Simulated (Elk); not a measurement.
## BiTe: band-structure calculation (part 2 of 2)

BiTe (2 atoms in the cell); DFT, PBEsol, all-electron APW+lo, Dirac cores, scalar-relativistic bands, no spin polarisation (Elk 11.2.3 (patched build)); R·Gmax 7.5, 9×9×9 k-mesh. The structure derives from an entry of the Crystallography Open Database.

Geometry of the input (Å; fractional positions):
```
0.0000  3.2350  3.2350
3.2350  0.0000  3.2350
3.2350  3.2350  0.0000
Bi 0.0000  0.0000  0.0000
Te 0.5000  0.5000  0.5000
```

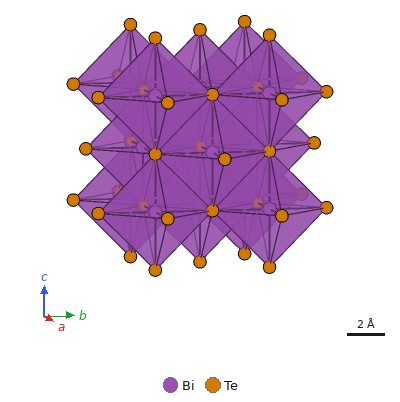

The input geometry (polyhedral view of the cell 4 times as large as that of the calculation, set on its symmetry axes, seen slightly off an axis; polyhedra are completed across the faces of the cell).

**INFO.OUT, continued**
```
Energies :
 Fermi                       :     0.66964278631129E-01
 sum of occupied eigenvalues :     -17518.488545557
 electron kinetic            :      32418.232507483
 core electron kinetic       :      32103.686885943
 Coulomb                     :     -60223.355167469
 Coulomb potential           :     -49180.221195992
 nuclear-nuclear             :     -2183.3326690994
 electron-nuclear            :     -66934.894067388
 Hartree                     :      8894.8715690185
 Madelung                    :     -35633.244569473
 xc potential                :     -756.49985704880
 exchange                    :     -557.18235326573
 correlation                 :     -8.9122056854082
 electron entropic           :    -0.60970156512763E-03
 total energy                :     -28371.217828638

Charges :
 core                        :    104.0000000
 valence                     :    31.00000000
 interstitial                :    3.094296461
 muffin-tins (core leakage)
  species : 1 (Bi)
   atom 1                    :    81.47767430     (  0.2441214896E-03)
  species : 2 (Te)
   atom 1                    :    50.42802924     (  0.1407205971E-03)
 total in muffin-tins        :    131.9057035
 total calculated charge     :    134.9996517
 total charge                :    135.0000000
 error                       :   0.3482776507E-03

RMS change in Kohn-Sham potential (target) :   0.1095243877     (  0.1000000000E-05)
Absolute change in total energy (target)   :   0.8130814831     (  0.1000000000E-04)

[... loops left out ...]

┌──────────────────┐
│ Loop number : 16 │
└──────────────────┘

Energies :
 Fermi                       :     0.20162314313106
 sum of occupied eigenvalues :     -17502.356905822
 electron kinetic            :      32421.161002115
 core electron kinetic       :      32104.676389281
 Coulomb                     :     -60224.847067271
 Coulomb potential           :     -49178.032671193
 nuclear-nuclear             :     -2183.3326690994
 electron-nuclear            :     -66939.923878331
 Hartree                     :      8898.4094801584
 Madelung                    :     -35635.830731675
 xc potential                :     -745.48523674426
 exchange                    :     -557.26462016960
 correlation                 :     -8.9132814022861
 electron entropic           :    -0.57928555303981E-03
 total energy                :     -28369.864546014

Charges :
 core                        :    104.0000000
 valence                     :    31.00000000
 interstitial                :    3.057575312
 muffin-tins (core leakage)
  species : 1 (Bi)
   atom 1                    :    81.55561209     (  0.2349994087E-03)
  species : 2 (Te)
   atom 1                    :    50.38681260     (  0.1372230534E-03)
 total in muffin-tins        :    131.9424247
 total calculated charge     :    134.9996832
 total charge                :    135.0000000
 error                       :   0.3168376287E-03

RMS change in Kohn-Sham potential (target) :   0.1050920004E-07 (  0.1000000000E-05)
Absolute change in total energy (target)   :   0.6945603673E-05 (  0.1000000000E-04)

Convergence targets achieved

┌──────────────────┐
│ Loop number : 17 │
└──────────────────┘

Energies :
 Fermi                       :     0.20162314337430
 sum of occupied eigenvalues :     -17502.356905783
 electron kinetic            :      32421.161002173
 core electron kinetic       :      32104.676389432
 Coulomb                     :     -60224.847067325
 Coulomb potential           :     -49178.032671247
 nuclear-nuclear             :     -2183.3326690994
 electron-nuclear            :     -66939.923878351
 Hartree                     :      8898.4094801257
 Madelung                    :     -35635.830731701
 xc potential                :     -745.48523670856
 exchange                    :     -557.26462016984
 correlation                 :     -8.9132814023579
 electron entropic           :    -0.57928555174068E-03
 total energy                :     -28369.864546010

Charges :
 core                        :    104.0000000
 valence                     :    31.00000000
 interstitial                :    3.057575312
 muffin-tins (core leakage)
  species : 1 (Bi)
   atom 1                    :    81.55561209     (  0.2349994126E-03)
  species : 2 (Te)
   atom 1                    :    50.38681260     (  0.1372230526E-03)
 total in muffin-tins        :    131.9424247
 total calculated charge     :    134.9996832
 total charge                :    135.0000000
 error                       :   0.3168376341E-03

┌──────────────────────────────┐
│ Self-consistent loop stopped │
└──────────────────────────────┘

Warning : core states of species 1 leak from the muffin-tin :   0.2349994126E-03

Warning : core states of species 2 leak from the muffin-tin :   0.1372230526E-03

Wrote STATE.OUT
```

**File EVALCORE.OUT**
```
Species :    1 (Bi), atom :    1
 n =  1, l =  0, k =  1 :   -3325.181484
 n =  2, l =  0, k =  1 :   -596.6298164
 n =  2, l =  1, k =  1 :   -573.1832077
 n =  2, l =  1, k =  2 :   -487.9620737
 n =  3, l =  0, k =  1 :   -143.7284266
 n =  3, l =  1, k =  1 :   -133.1467597
 n =  3, l =  1, k =  2 :   -114.0665247
 n =  3, l =  2, k =  2 :   -96.74874495
 n =  3, l =  2, k =  3 :   -92.70345216
 n =  4, l =  0, k =  1 :   -32.70527521
 n =  4, l =  1, k =  1 :   -28.10802537
 n =  4, l =  1, k =  2 :   -23.40218821
 n =  4, l =  2, k =  2 :   -15.93194715
 n =  4, l =  2, k =  3 :   -15.05379917
 n =  4, l =  3, k =  3 :   -5.355729671
 n =  4, l =  3, k =  4 :   -5.153902248
 n =  5, l =  0, k =  1 :   -5.433314683
 n =  5, l =  1, k =  1 :   -3.838575065
 n =  5, l =  1, k =  2 :   -2.929382218

Species :    2 (Te), atom :    1
 n =  1, l =  0, k =  1 :   -1160.590258
 n =  2, l =  0, k =  1 :   -177.6247118
 n =  2, l =  1, k =  1 :   -166.4190804
 n =  2, l =  1, k =  2 :   -156.3393201
 n =  3, l =  0, k =  1 :   -35.04997392
 n =  3, l =  1, k =  1 :   -30.44234013
 n =  3, l =  1, k =  2 :   -28.56380934
 n =  3, l =  2, k =  2 :   -20.42997157
 n =  3, l =  2, k =  3 :   -20.03697761
 n =  4, l =  0, k =  1 :   -5.663767875
 n =  4, l =  1, k =  1 :   -4.079943568
 n =  4, l =  1, k =  2 :   -3.721983282
```

**File EFG.OUT**
```
(electric field gradient tensor is in Cartesian coordinates)


Species :    1 (Bi), atom :    1

 EFG tensor :
 -0.4287542825E-17  0.2132398958E-15  0.5064695046E-16
  0.2132398958E-15 -0.9633879225E-16  0.7530127231E-16
  0.5064695046E-16  0.7530127231E-16  0.1006263351E-15
 trace :   0.2465190329E-31
 eigenvalues :
 -0.2704901617E-15  0.4280290811E-16  0.2276872536E-15


Species :    2 (Te), atom :    1

 EFG tensor :
  0.4966153340E-17  0.1971959147E-15  0.6656965259E-17
  0.1971959147E-15 -0.1159405294E-15  0.3156226232E-16
  0.6656965259E-17  0.3156226232E-16  0.1109743760E-15
 trace :  -0.1023053986E-29
 eigenvalues :
 -0.2629731872E-15  0.1006379623E-15  0.1623352249E-15
```

**File LINENGY.OUT**
```
Species : 1 (Bi), atom : 1
 APW functions :
  l = 0, energy derivative = 0 :   0.1500000000
  l = 1, energy derivative = 0 :   0.1500000000
  l = 2, energy derivative = 0 :   0.1500000000
  l = 3, energy derivative = 0 :   0.1500000000
  l = 4, energy derivative = 0 :   0.1500000000
  l = 5, energy derivative = 0 :   0.1500000000
  l = 6, energy derivative = 0 :   0.1500000000
  l = 7, energy derivative = 0 :   0.1500000000
  l = 8, energy derivative = 0 :   0.1500000000
 local-orbital functions :
  l.o. = 1, l = 0, energy derivative = 0 :   0.1500000000
  l.o. = 1, l = 0, energy derivative = 1 :   0.1500000000
  l.o. = 2, l = 1, energy derivative = 0 :   0.1500000000
  l.o. = 2, l = 1, energy derivative = 1 :   0.1500000000
  l.o. = 3, l = 2, energy derivative = 0 :   0.1500000000
  l.o. = 3, l = 2, energy derivative = 1 :   0.1500000000
  l.o. = 4, l = 2, energy derivative = 0 :   0.1500000000
  l.o. = 4, l = 2, energy derivative = 0 :  -0.6420724533
  l.o. = 5, l = 0, energy derivative = 0 :   0.1500000000
  l.o. = 5, l = 0, energy derivative = 0 :  -0.1226669445

Species : 2 (Te), atom : 1
 APW functions :
  l = 0, energy derivative = 0 :   0.1500000000
  l = 1, energy derivative = 0 :   0.1500000000
  l = 2, energy derivative = 0 :   0.1500000000
  l = 3, energy derivative = 0 :   0.1500000000
  l = 4, energy derivative = 0 :   0.1500000000
  l = 5, energy derivative = 0 :   0.1500000000
  l = 6, energy derivative = 0 :   0.1500000000
  l = 7, energy derivative = 0 :   0.1500000000
  l = 8, energy derivative = 0 :   0.1500000000
 local-orbital functions :
  l.o. = 1, l = 0, energy derivative = 0 :   0.1500000000
  l.o. = 1, l = 0, energy derivative = 1 :   0.1500000000
  l.o. = 2, l = 1, energy derivative = 0 :   0.1500000000
  l.o. = 2, l = 1, energy derivative = 1 :   0.1500000000
  l.o. = 3, l = 2, energy derivative = 0 :   0.1500000000
  l.o. = 3, l = 2, energy derivative = 1 :   0.1500000000
  l.o. = 4, l = 2, energy derivative = 0 :   0.1500000000
  l.o. = 4, l = 2, energy derivative = 0 :   -1.163683572
  l.o. = 5, l = 0, energy derivative = 0 :   0.1500000000
  l.o. = 5, l = 0, energy derivative = 0 :  -0.1069710758
```

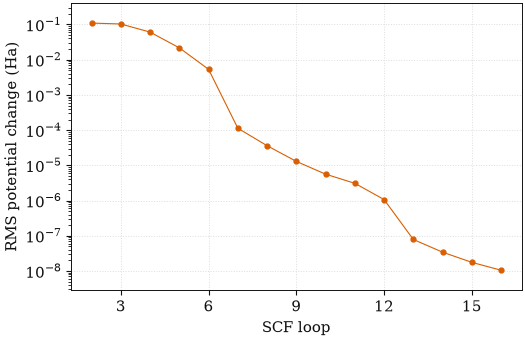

Convergence of the self-consistent field: RMS potential change against the SCF loop. The residual falls at every step.

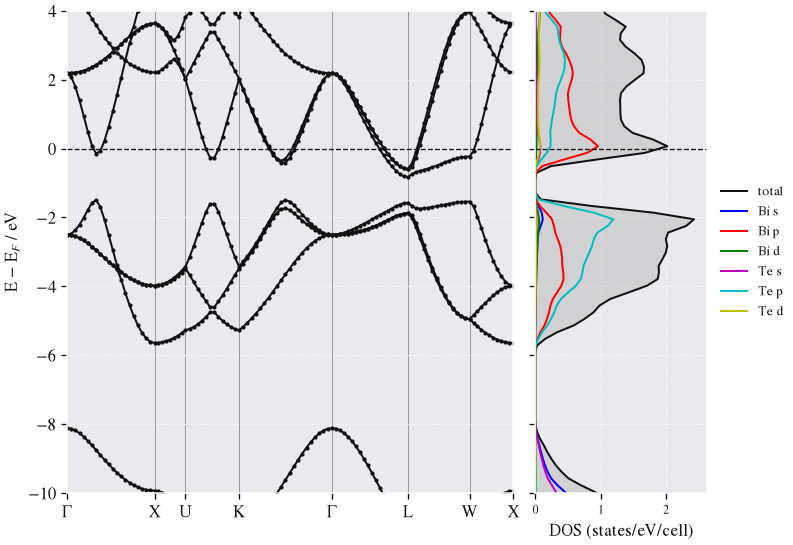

Band structure along Γ–X–U–K–Γ–L–W–X and density of states (resolved by atom and angular momentum inside the muffin-tin spheres), with energies from the Fermi level. Bands cross the Fermi level: a metal at this level of theory.

**Summary**

```csv
quantity,value
outcome,converged
space group (tolerance 0.01 Å),Fm-3m (225)
total energy,−28369.864546 hartree
Fermi energy,0.201623 hartree
electronic character,metal
wall time,42 s
peak memory,0.08 GiB
```

The program warns: core states of species 1 leak from the muffin-tin; core states of species 2 leak from the muffin-tin. Spin–orbit coupling is left out, which matters for Bi.

Hardware used: one thread of Arm Neoverse N1. The host was shared with other jobs.
